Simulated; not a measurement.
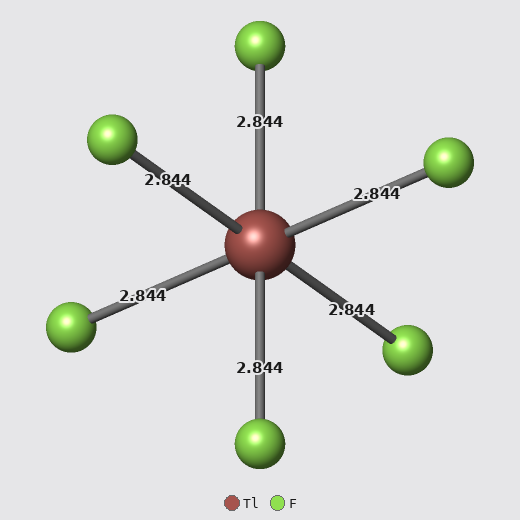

The surroundings of site Tl1 (at 0.000, 0.000, 0.000) in TlF (Fm-3m, No. 225), with bond lengths in Å.

The cell is taken from the end point of a relaxation with DFT PBE, scalar-relativistic, plane waves, PAW.

```
CELL_PARAMETERS angstrom
5.68846 0.00000 0.00000
0.00000 5.68846 0.00000
0.00000 0.00000 5.68846
ATOMIC_POSITIONS crystal
Tl 0.00000 0.00000 0.00000
F 0.50000 0.00000 0.00000
Tl 0.00000 0.50000 0.50000
F 0.50000 0.50000 0.50000
Tl 0.50000 0.00000 0.50000
F 0.00000 0.00000 0.50000
Tl 0.50000 0.50000 0.00000
F 0.00000 0.50000 0.00000
```

Bond valence s = exp((R0 − d)/b), R0 fitted to published crystal structures with b = 0.37 Å; R0 in Å: Tl+–F 2.139; Tl3+–F 1.867.

> Which oxidation state of Tl do these bonds support?

With the Tl+ parameters the computed sum is 6 × 0.149 = 0.89. With the Tl3+ parameters the computed sum is 6 × 0.071 = 0.43. The sum matches its own assumption best for Tl+, which also balances the formula's charge.

> And over the whole structure?

| site | x, y, z | formal valence | bond-valence sum | difference |
| --- | --- | --- | --- | --- |
| Tl1 | 0.000, 0.000, 0.000 | +1 | 0.90 | -0.10 |
| F1 | 0.500, 0.000, 0.000 | −1 | 0.90 | -0.10 |

These sums include all anions within 5 Å. The global instability index (root mean square of the differences over all atoms) is 0.10 v.u.: moderate strain, common in real structures. Cells relaxed with PBE tend to have slightly long bonds, which lowers the sums.

Run time: the PBE cell relaxation behind this (2 atoms in its input) took 12 s (wall time) on one thread (processor not recorded). The command was `dft run input.yaml --threads 1 --pin off --max-ram 2560MiB --backend cpu --events-out ev --progress --plain --runs-dir out`. The program was a development build.
